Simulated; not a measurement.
System: CaCd.

Input

```
crystal:
  lattice:
    - [3.80926031, 0.0, 0.0]
    - [0.0, 3.80926031, 0.0]
    - [0.0, 0.0, 3.80926031]
  atoms:
    - { symbol: Ca, position: [0.0, 0.0, 0.0] }
    - { symbol: Cd, position: [0.5, 0.5, 0.5] }
basis:
  ecutwfc: 420
kpoints:
  mp_grid: { grid: [12, 12, 12] }
hamiltonian:
  xc: pbe
scf:
  occupations: { method: gaussian, width: 0.1 }
output:
  forces: true
  stress: true
  eigenvalues: true
  write_density: true
  write_potential: true
  elf: true
  volumetric_format: npy
relax:
  adjacent_minimum: "off"
  f_tol: 0.005
  max_steps: 80
  cell: { stress_tol: 0.05 }
```

Run with:

```sh
dft run input.yaml --threads 4 --pin off --max-ram 9216MiB --backend cpu --events-out ev --progress --plain --runs-dir out
```

Below, planes, directions and counts refer to the conventional cell (a = 3.85 Å, b = 3.85 Å, c = 3.85 Å, α = 90.00°, β = 90.00°, γ = 90.00°).

The fields are those of the relaxed geometry.

Space group Pm-3m; a structure from a database of computed crystals, not necessarily the ambient phase.

Method: DFT PBE, scalar-relativistic, plane waves, PAW.

Question: What will maps of the valence pseudo-density and electron localisation function show?

Answer: Ca–Cd (3.33 Å): the density is about 0.1 e/Å³ at the midpoint, with its minimum of 0.09 e/Å³ about 1.5 Å from Ca; the ELF is about 0.25 at the midpoint (no localised pair shows between them).

Question: Does the calculation make it a metal, or give it a gap?

Answer: It has no gap at the Fermi level at this level of theory.

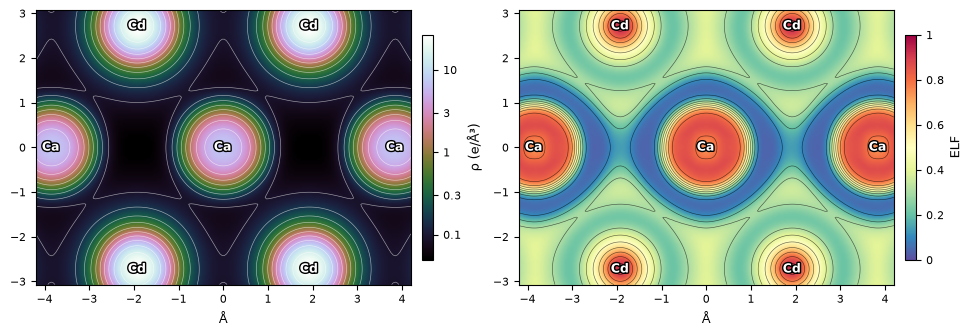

Computed valence pseudo-density and electron localisation function on the (11̄0) plane of the conventional cell, in this order. 

The density is the valence pseudo-density of a PAW calculation; it isn't the true density close to the nuclei.
